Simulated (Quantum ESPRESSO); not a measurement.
**Run report: PtS2, single-point calculation (part 3 of 3)**

Continued. System: PtS2 (3 atoms in the cell). Method: Kohn-Sham DFT of a periodic cell, PBE, DFT+U, GBRV 1.5 PBE, spin-polarised (Quantum ESPRESSO 7.5); cutoff 612.26 eV, 5×5×3 k-mesh, Gaussian smearing of 0.05 eV, collinear spins. The structure derives from an entry of the Crystallography Open Database.

Geometry of the input (Å; fractional positions):
```
3.5432  0.0000  0.0000
-1.7716  3.0685  0.0000
0.0000  0.0000  5.0388
Pt 0.0000  0.0000  0.0000
S  0.3333  0.6667  0.2500
S  0.6667  0.3333  0.7500
```

Log, continued:
```
   -41.9041 -41.8881 -41.8274  -3.6315  -2.6358   1.9340   3.4146   3.4450
     5.1389   5.3744   6.8367   7.4513   7.9832   8.2258  12.0021  12.9825
    16.2200  17.4843  18.8646  18.9189  21.1046  22.1206  22.7942  23.4969

          k = 0.4000-0.2309 0.2344 (  1893 PWs)   bands (ev):

   -41.9041 -41.8881 -41.8275  -3.8259  -2.3493   1.5661   3.2969   3.7908
     4.8646   5.1675   6.7190   7.5724   8.4172   9.5517  11.7504  12.1178
    15.5155  16.4032  19.5991  20.3927  21.3794  22.0362  23.5541  23.7978

          k = 0.4000-0.2309-0.2344 (  1893 PWs)   bands (ev):

   -41.9041 -41.8881 -41.8275  -3.6797  -2.6224   1.7637   3.3254   4.0004
     4.9174   5.1407   6.8615   7.1788   8.2907   8.5682  12.3958  12.8781
    15.6223  17.0722  18.7448  20.3135  20.6894  21.7867  23.1334  24.0718

          k = 0.4000 0.0000 0.0000 (  1881 PWs)   bands (ev):

   -41.9003 -41.8919 -41.8279  -3.3859  -2.9831   2.6586   3.1031   3.3538
     4.3223   5.1860   6.4506   7.8630   8.0290  10.0719  11.4059  12.4783
    16.3843  18.6841  18.9373  19.7149  19.9901  20.4122  23.2684  23.6160

          k = 0.4000 0.0000 0.2344 (  1878 PWs)   bands (ev):

   -41.9003 -41.8919 -41.8280  -3.3826  -3.0243   2.3254   3.0883   3.7353
     4.4297   4.8832   6.5950   8.1247   8.7044   9.1976  11.5337  12.4242
    16.8411  17.9908  18.7165  19.7265  20.4778  20.8755  22.2722  23.4286

          k = 0.4000 0.0000-0.2344 (  1878 PWs)   bands (ev):

   -41.9003 -41.8919 -41.8280  -3.3825  -3.0243   2.3253   3.0883   3.7356
     4.4298   4.8829   6.5950   8.1246   8.7045   9.1977  11.5338  12.4240
    16.8411  17.9908  18.7165  19.7265  20.4779  20.8755  22.2721  23.4287

 ------ SPIN DOWN ----------

          k = 0.0000 0.0000 0.0000 (  1875 PWs)   bands (ev):

   -41.8825 -41.8824 -41.8301  -4.5589  -1.7237   1.6350   2.5289   2.5295
     4.6929   4.6943   7.7936   9.6230   9.6230  10.7044  12.4238  12.4239
    15.3459  16.1284  18.8145  18.8146  23.5443  23.5807  23.5816  23.9011

          k = 0.0000 0.0000 0.2344 (  1868 PWs)   bands (ev):

   -41.8825 -41.8824 -41.8302  -4.3033  -2.4684   2.5538   2.5544   2.6405
     4.6588   4.6602   7.8236   9.3694   9.3695   9.5682  12.9471  12.9472
    16.0373  17.4381  18.6122  18.6123  21.4974  21.7571  21.7571  22.2220

          k = 0.0000 0.2309 0.0000 (  1888 PWs)   bands (ev):

   -41.8921 -41.8850 -41.8294  -4.0731  -2.3694   2.2332   2.8443   3.0509
     4.4692   4.5621   7.1318   8.7937   9.2907   9.8833  12.1681  12.4629
    16.6866  17.5622  18.7133  19.9437  20.1074  21.3158  21.4155  23.4052

          k = 0.0000 0.2309 0.2344 (  1883 PWs)   bands (ev):

   -41.8921 -41.8849 -41.8295  -3.8720  -2.7620   2.2551   3.0348   3.3630
     4.2897   4.4402   7.1560   8.9661   9.5813  10.3988  11.4967  12.0004
    16.1257  17.4543  19.1587  20.0489  20.5565  21.3926  21.7946  23.2594

          k = 0.0000 0.2309-0.2344 (  1883 PWs)   bands (ev):

   -41.8921 -41.8850 -41.8295  -3.7793  -2.9098   2.5071   3.0785   3.0890
     4.4027   4.4768   7.5279   8.5040   9.2099   9.7071  11.8489  12.7513
    17.1307  18.0227  18.4327  19.4618  20.1594  20.8475  21.7999  23.0885

          k = 0.0000 0.4619 0.0000 (  1894 PWs)   bands (ev):

   -41.9039 -41.8880 -41.8275  -3.6315  -2.6353   1.9350   3.4124   3.4450
     5.1398   5.3743   6.8370   7.4515   7.9837   8.2262  12.0024  12.9827
    16.2205  17.4845  18.8650  18.9195  21.1050  22.1210  22.7947  23.4975

          k = 0.0000 0.4619 0.2344 (  1893 PWs)   bands (ev):

   -41.9039 -41.8880 -41.8276  -3.8259  -2.3487   1.5672   3.2948   3.7907
     4.8643   5.1684   6.7192   7.5726   8.4177   9.5523  11.7506  12.1179
    15.5159  16.4036  19.5996  20.3933  21.3798  22.0366  23.5541  23.7983

          k = 0.0000 0.4619-0.2344 (  1893 PWs)   bands (ev):

   -41.9039 -41.8880 -41.8276  -3.6798  -2.6218   1.7647   3.3233   4.0001
     4.9175   5.1416   6.8615   7.1790   8.2913   8.5687  12.3960  12.8784
    15.6227  17.0727  18.7452  20.3141  20.6897  21.7870  23.1339  24.0804

          k = 0.2000 0.1155 0.0000 (  1888 PWs)   bands (ev):

   -41.8922 -41.8849 -41.8294  -4.0731  -2.3694   2.2328   2.8449   3.0506
     4.4699   4.5614   7.1318   8.7938   9.2906   9.8833  12.1681  12.4629
    16.6866  17.5622  18.7133  19.9437  20.1074  21.3157  21.4155  23.4054

          k = 0.2000 0.1155 0.2344 (  1883 PWs)   bands (ev):

   -41.8922 -41.8849 -41.8295  -3.7793  -2.9100   2.5078   3.0783   3.0890
     4.4033   4.4756   7.5279   8.5040   9.2098   9.7073  11.8488  12.7512
    17.1307  18.0226  18.4327  19.4618  20.1594  20.8475  21.7999  23.0891

          k = 0.2000 0.1155-0.2344 (  1883 PWs)   bands (ev):

   -41.8922 -41.8849 -41.8295  -3.8722  -2.7619   2.2548   3.0345   3.3635
     4.2891   4.4408   7.1560   8.9660   9.5813  10.3988  11.4967  12.0004
    16.1257  17.4542  19.1587  20.0489  20.5565  21.3927  21.7946  23.2594

          k = 0.2000 0.3464 0.0000 (  1881 PWs)   bands (ev):

   -41.9001 -41.8918 -41.8280  -3.3854  -2.9831   2.6597   3.1008   3.3545
     4.3226   5.1855   6.4510   7.8637   8.0294  10.0723  11.4059  12.4786
    16.3847  18.6846  18.9378  19.7151  19.9904  20.4127  23.2688  23.6166

          k = 0.2000 0.3464 0.2344 (  1878 PWs)   bands (ev):

   -41.9001 -41.8918 -41.8281  -3.3824  -3.0241   2.3265   3.0874   3.7351
     4.4302   4.8818   6.5953   8.1253   8.7049   9.1981  11.5339  12.4244
    16.8415  17.9912  18.7169  19.7270  20.4783  20.8759  22.2727  23.4287

          k = 0.2000 0.3464-0.2344 (  1878 PWs)   bands (ev):

   -41.9001 -41.8918 -41.8281  -3.3824  -3.0240   2.3265   3.0873   3.7348
     4.4296   4.8830   6.5953   8.1251   8.7050   9.1982  11.5338  12.4244
    16.8415  17.9912  18.7169  19.7270  20.4784  20.8759  22.2726  23.4287

          k = 0.2000 0.5774 0.0000 (  1863 PWs)   bands (ev):

   -41.9050 -41.8965 -41.8269  -3.3837  -2.7686   2.2457   3.1813   3.7015
     4.9401   5.4349   5.8699   7.5690   8.0531   9.1757  11.4607  11.7235
    15.8546  18.5333  18.9566  20.3301  20.8576  21.6004  22.5419  25.1918

          k = 0.2000 0.5774 0.2344 (  1900 PWs)   bands (ev):

   -41.9050 -41.8965 -41.8269  -3.5016  -2.6668   2.0128   3.0920   4.1397
     4.9936   5.7591   5.8745   6.8323   7.9562   8.8106  11.8893  12.7119
    16.5668  17.8378  19.0109  19.4872  20.6001  21.7609  22.2533  23.6302

          k = 0.2000 0.5774-0.2344 (  1900 PWs)   bands (ev):

   -41.9050 -41.8965 -41.8269  -3.5016  -2.6668   2.0128   3.0923   4.1389
     4.9939   5.7592   5.8746   6.8322   7.9562   8.8106  11.8895  12.7118
    16.5668  17.8378  19.0109  19.4872  20.6001  21.7609  22.2533  23.6301

          k = 0.2000-0.3464 0.0000 (  1881 PWs)   bands (ev):

   -41.9001 -41.8917 -41.8280  -3.3853  -2.9832   2.6593   3.1037   3.3519
     4.3228   5.1852   6.4511   7.8636   8.0294  10.0724  11.4061  12.4785
    16.3847  18.6847  18.9378  19.7152  19.9904  20.4127  23.2687  23.6166

          k = 0.2000-0.3464 0.2344 (  1878 PWs)   bands (ev):

   -41.9002 -41.8917 -41.8281  -3.3825  -3.0239   2.3260   3.0868   3.7361
     4.4301   4.8820   6.5954   8.1250   8.7049   9.1982  11.5338  12.4245
    16.8415  17.9912  18.7169  19.7270  20.4783  20.8759  22.2727  23.4288

          k = 0.2000-0.3464-0.2344 (  1878 PWs)   bands (ev):

   -41.9002 -41.8917 -41.8281  -3.3825  -3.0239   2.3263   3.0869   3.7353
     4.4296   4.8828   6.5954   8.1251   8.7050   9.1979  11.5339  12.4245
    16.8415  17.9912  18.7169  19.7270  20.4783  20.8760  22.2726  23.4286

          k = 0.2000-0.1155 0.0000 (  1888 PWs)   bands (ev):

   -41.8922 -41.8848 -41.8294  -4.0731  -2.3695   2.2326   2.8447   3.0510
     4.4702   4.5613   7.1314   8.7939   9.2907   9.8833  12.1680  12.4630
    16.6866  17.5622  18.7133  19.9437  20.1073  21.3158  21.4155  23.4051

          k = 0.2000-0.1155 0.2344 (  1883 PWs)   bands (ev):

   -41.8922 -41.8848 -41.8295  -3.8720  -2.7623   2.2546   3.0350   3.3636
     4.2887   4.4411   7.1555   8.9662   9.5813  10.3988  11.4966  12.0005
    16.1258  17.4543  19.1587  20.0489  20.5564  21.3926  21.7947  23.2594

          k = 0.2000-0.1155-0.2344 (  1883 PWs)   bands (ev):

   -41.8922 -41.8848 -41.8295  -3.7793  -2.9098   2.5073   3.0787   3.0879
     4.4036   4.4767   7.5275   8.5040   9.2099   9.7071  11.8489  12.7514
    17.1308  18.0227  18.4326  19.4618  20.1594  20.8475  21.7999  23.0886

          k = 0.4000 0.2309 0.0000 (  1894 PWs)   bands (ev):

   -41.9040 -41.8879 -41.8275  -3.6316  -2.6353   1.9348   3.4130   3.4442
     5.1397   5.3750   6.8369   7.4519   7.9837   8.2259  12.0023  12.9828
    16.2205  17.4845  18.8650  18.9194  21.1051  22.1210  22.7948  23.4975

          k = 0.4000 0.2309 0.2344 (  1893 PWs)   bands (ev):

   -41.9040 -41.8879 -41.8276  -3.6800  -2.6218   1.7646   3.3238   3.9999
     4.9174   5.1414   6.8620   7.1786   8.2912   8.5688  12.3960  12.8783
    15.6227  17.0727  18.7453  20.3140  20.6897  21.7871  23.1339  24.0806

          k = 0.4000 0.2309-0.2344 (  1893 PWs)   bands (ev):

   -41.9040 -41.8879 -41.8276  -3.8261  -2.3487   1.5672   3.2953   3.7897
     4.8651   5.1683   6.7189   7.5730   8.4176   9.5522  11.7504  12.1180
    15.5159  16.4036  19.5996  20.3932  21.3797  22.0366  23.5542  23.7983

          k = 0.4000 0.4619 0.0000 (  1863 PWs)   bands (ev):

   -41.9051 -41.8964 -41.8269  -3.3838  -2.7687   2.2453   3.1820   3.7010
     4.9398   5.4349   5.8706   7.5690   8.0531   9.1756  11.4606  11.7235
    15.8546  18.5332  18.9566  20.3301  20.8576  21.6005  22.5419  25.1918

          k = 0.4000 0.4619 0.2344 (  1900 PWs)   bands (ev):

   -41.9051 -41.8964 -41.8269  -3.5017  -2.6668   2.0125   3.0930   4.1387
     4.9933   5.7590   5.8751   6.8324   7.9562   8.8106  11.8895  12.7117
    16.5668  17.8378  19.0109  19.4872  20.6001  21.7609  22.2533  23.6301

          k = 0.4000 0.4619-0.2344 (  1900 PWs)   bands (ev):

   -41.9051 -41.8964 -41.8269  -3.5017  -2.6668   2.0126   3.0926   4.1391
     4.9934   5.7592   5.8750   6.8322   7.9560   8.8107  11.8893  12.7119
    16.5668  17.8377  19.0109  19.4872  20.6001  21.7609  22.2533  23.6305

          k = 0.4000 0.6928 0.0000 (  1863 PWs)   bands (ev):

   -41.9051 -41.8964 -41.8269  -3.3839  -2.7686   2.2450   3.1823   3.7012
     4.9401   5.4348   5.8701   7.5690   8.0531   9.1755  11.4606  11.7237
    15.8546  18.5333  18.9566  20.3300  20.8576  21.6005  22.5419  25.1919

          k = 0.4000 0.6928 0.2344 (  1900 PWs)   bands (ev):

   -41.9051 -41.8964 -41.8269  -3.5018  -2.6668   2.0121   3.0931   4.1391
     4.9939   5.7588   5.8746   6.8323   7.9560   8.8107  11.8894  12.7118
    16.5668  17.8378  19.0109  19.4872  20.6001  21.7609  22.2533  23.6302

          k = 0.4000 0.6928-0.2344 (  1900 PWs)   bands (ev):

   -41.9051 -41.8964 -41.8269  -3.5018  -2.6667   2.0119   3.0930   4.1396
     4.9937   5.7588   5.8747   6.8323   7.9561   8.8105  11.8895  12.7119
    16.5668  17.8378  19.0109  19.4872  20.6001  21.7609  22.2533  23.6302

          k = 0.4000-0.2309 0.0000 (  1894 PWs)   bands (ev):

   -41.9040 -41.8879 -41.8275  -3.6316  -2.6353   1.9340   3.4134   3.4453
     5.1400   5.3740   6.8367   7.4514   7.9837   8.2262  12.0023  12.9829
    16.2206  17.4846  18.8650  18.9194  21.1050  22.1210  22.7947  23.4975

          k = 0.4000-0.2309 0.2344 (  1893 PWs)   bands (ev):

   -41.9040 -41.8879 -41.8276  -3.8261  -2.3487   1.5662   3.2957   3.7914
     4.8639   5.1686   6.7187   7.5725   8.4177   9.5523  11.7506  12.1181
    15.5160  16.4036  19.5996  20.3932  21.3798  22.0366  23.5544  23.7983

          k = 0.4000-0.2309-0.2344 (  1893 PWs)   bands (ev):

   -41.9040 -41.8879 -41.8276  -3.6799  -2.6218   1.7639   3.3242   4.0003
     4.9174   5.1417   6.8611   7.1789   8.2913   8.5686  12.3961  12.8784
    15.6227  17.0727  18.7453  20.3140  20.6897  21.7871  23.1339  24.0784

          k = 0.4000 0.0000 0.0000 (  1881 PWs)   bands (ev):

   -41.9002 -41.8917 -41.8280  -3.3854  -2.9833   2.6592   3.1023   3.3534
     4.3230   5.1850   6.4511   7.8636   8.0295  10.0722  11.4061  12.4785
    16.3847  18.6847  18.9378  19.7152  19.9904  20.4127  23.2686  23.6166

          k = 0.4000 0.0000 0.2344 (  1878 PWs)   bands (ev):

   -41.9002 -41.8917 -41.8281  -3.3825  -3.0241   2.3259   3.0878   3.7355
     4.4304   4.8813   6.5955   8.1253   8.7049   9.1981  11.5338  12.4245
    16.8415  17.9912  18.7169  19.7270  20.4783  20.8759  22.2727  23.4290

          k = 0.4000 0.0000-0.2344 (  1878 PWs)   bands (ev):

   -41.9002 -41.8917 -41.8281  -3.3826  -3.0239   2.3264   3.0879   3.7340
     4.4299   4.8829   6.5955   8.1251   8.7050   9.1981  11.5338  12.4245
    16.8415  17.9912  18.7169  19.7270  20.4783  20.8759  22.2726  23.4287

     the Fermi energy is    11.0616 ev

!    total energy              =    -258.80419507 Ry
     estimated scf accuracy    <       0.00000029 Ry
     smearing contrib. (-TS)   =      -0.00000000 Ry
     internal energy E=F+TS    =    -258.80419507 Ry

     The total energy is F=E-TS. E is the sum of the following terms:
     one-electron contribution =     -90.35405700 Ry
     hartree contribution      =      60.71712014 Ry
     xc contribution           =     -73.81065912 Ry
     ewald contribution        =    -155.50330134 Ry
     Hubbard energy            =       0.14670224 Ry

     total magnetization       =     0.00 Bohr mag/cell
     absolute magnetization    =     0.00 Bohr mag/cell

     convergence has been achieved in  30 iterations

     negative rho (up, down):  8.692E-02 8.692E-02

     Forces acting on atoms (cartesian axes, Ry/au):

     atom    1 type  1   force =     0.00000018    0.00000028   -0.00000262
     atom    2 type  2   force =    -0.00000051   -0.00000126   -0.01947533
     atom    3 type  2   force =     0.00000033    0.00000098    0.01947795

     Total force =     0.027544     Total SCF correction =     0.000687

=------------------------------------------------------------------------------=
   JOB DONE.
=------------------------------------------------------------------------------=
```

File start.out:
```
[... set-up as in the main run ...]
     Self-consistent Calculation

     iteration #  1     ecut=    45.00 Ry     beta= 0.70
     Davidson diagonalization with overlap
     ethr =  1.00E-02,  avg # of iterations =  6.5

     =================== HUBBARD OCCUPATIONS ===================
     ------------------------ ATOM    1 ------------------------
     Tr[ns(  1)] (up, down, total) =   4.49695  4.14120  8.63816
     Atomic magnetic moment for atom   1 =   0.35575
     SPIN  1
     eigenvalues:
       0.786  0.786  0.975  0.975  0.976
     eigenvectors (columns):
       0.000  0.000 -0.001  0.001  1.000
       0.091  0.804 -0.504 -0.302 -0.000
       0.804 -0.091 -0.302  0.504 -0.001
       0.584 -0.066  0.416 -0.694  0.001
       0.066  0.584  0.694  0.416  0.000
     occupation matrix ns (before diag.):
       0.976 -0.000 -0.000 -0.000 -0.000
      -0.000  0.851 -0.000  0.000 -0.090
      -0.000 -0.000  0.851 -0.090  0.000
      -0.000  0.000 -0.090  0.909  0.000
      -0.000 -0.090  0.000  0.000  0.909
     SPIN  2
     eigenvalues:
       0.655  0.655  0.938  0.946  0.946
     eigenvectors (columns):
      -0.000  0.000 -1.000 -0.001 -0.002
      -0.342  0.753  0.000  0.385 -0.409
      -0.753 -0.342 -0.001  0.409  0.385
      -0.511 -0.232  0.001 -0.603 -0.567
      -0.232  0.511 -0.001 -0.567  0.603
     occupation matrix ns (before diag.):
       0.938 -0.000 -0.000  0.000 -0.000
      -0.000  0.747 -0.000  0.000 -0.135
      -0.000 -0.000  0.747 -0.135  0.000
       0.000  0.000 -0.135  0.855 -0.000
      -0.000 -0.135  0.000 -0.000  0.855

     Number of occupied Hubbard levels =    8.6382

     negative rho (up, down):  8.282E-02 7.888E-02

     Magnetic moment per site  (integrated on atomic sphere of radius R)
     atom   1 (R=0.280)  charge= 11.6978  magn=  0.4535
     atom   2 (R=0.280)  charge=  4.3632  magn= -0.1246
     atom   3 (R=0.280)  charge=  4.3633  magn= -0.1246

[... levels at each k point ...]
     the Fermi energy is    11.8275 ev

!    total energy              =    -258.00768253 Ry
     estimated scf accuracy    <       1.35011162 Ry
     smearing contrib. (-TS)   =      -0.00016242 Ry
     internal energy E=F+TS    =    -258.00752011 Ry

     The total energy is F=E-TS. E is the sum of the following terms:
     one-electron contribution =     -80.54436592 Ry
     hartree contribution      =      50.40192706 Ry
     xc contribution           =     -72.62441222 Ry
     ewald contribution        =    -155.50330134 Ry
     Hubbard energy            =       0.26263230 Ry

     total magnetization       =     0.09 Bohr mag/cell
     absolute magnetization    =     0.90 Bohr mag/cell

     convergence has been achieved in   1 iterations

=------------------------------------------------------------------------------=
   JOB DONE.
=------------------------------------------------------------------------------=
```

File occup.txt:
```
 1.0000  0.0000  0.0000  0.0000  0.0000
 0.0000  1.0000  0.0000  0.0000  0.0000
 0.0000  0.0000  1.0000  0.0000  0.0000
 0.0000  0.0000  0.0000  1.0000  0.0000
 0.0000  0.0000  0.0000  0.0000  1.0000
 0.3712 -0.1544 -0.1275  0.0887 -0.4306
-0.1544  0.0642  0.0530 -0.0369  0.1791
-0.1275  0.0530  0.0438 -0.0305  0.1480
 0.0887 -0.0369 -0.0305  0.0212 -0.1029
-0.4306  0.1791  0.1480 -0.1029  0.4996
 0.0000  0.0000  0.0000  0.0000  0.0000
 0.0000  0.0000  0.0000  0.0000  0.0000
 0.0000  0.0000  0.0000  0.0000  0.0000
 0.0000  0.0000  0.0000  0.0000  0.0000
 0.0000  0.0000  0.0000  0.0000  0.0000
 0.0000  0.0000  0.0000  0.0000  0.0000
 0.0000  0.0000  0.0000  0.0000  0.0000
 0.0000  0.0000  0.0000  0.0000  0.0000
 0.0000  0.0000  0.0000  0.0000  0.0000
 0.0000  0.0000  0.0000  0.0000  0.0000
 0.0000  0.0000  0.0000  0.0000  0.0000
 0.0000  0.0000  0.0000  0.0000  0.0000
 0.0000  0.0000  0.0000  0.0000  0.0000
 0.0000  0.0000  0.0000  0.0000  0.0000
 0.0000  0.0000  0.0000  0.0000  0.0000
 0.0000  0.0000  0.0000  0.0000  0.0000
 0.0000  0.0000  0.0000  0.0000  0.0000
 0.0000  0.0000  0.0000  0.0000  0.0000
 0.0000  0.0000  0.0000  0.0000  0.0000
 0.0000  0.0000  0.0000  0.0000  0.0000
```

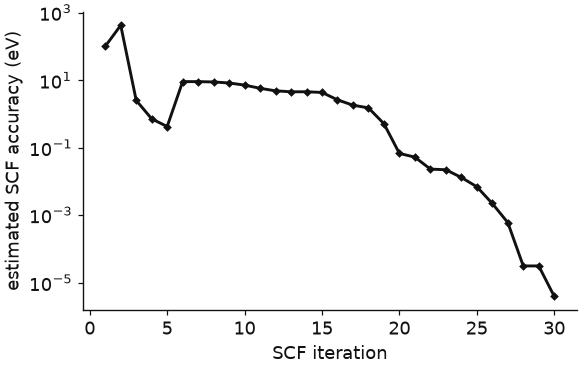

**Figure 1.** Convergence of the self-consistent field: estimated SCF accuracy against the iteration. The field takes 30 iterations in all.

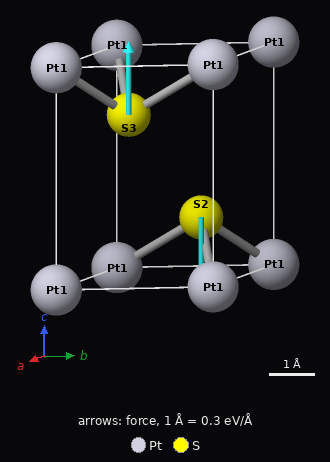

**Figure 2.** Forces on the atoms as teal arrows (ball-and-stick view of the cell of the calculation, seen slightly off an axis; atoms are numbered from 1 in the order of the input). The largest act on S2, S3 (0.50 eV/Å). The geometry is not a stationary point of this energy.

The PBE+U single point behind this (3 atoms in its input) took 71 s on 2 MPI ranks of Intel Xeon Platinum 8488C (Sapphire Rapids). The host was shared with other jobs, which can slow a run.
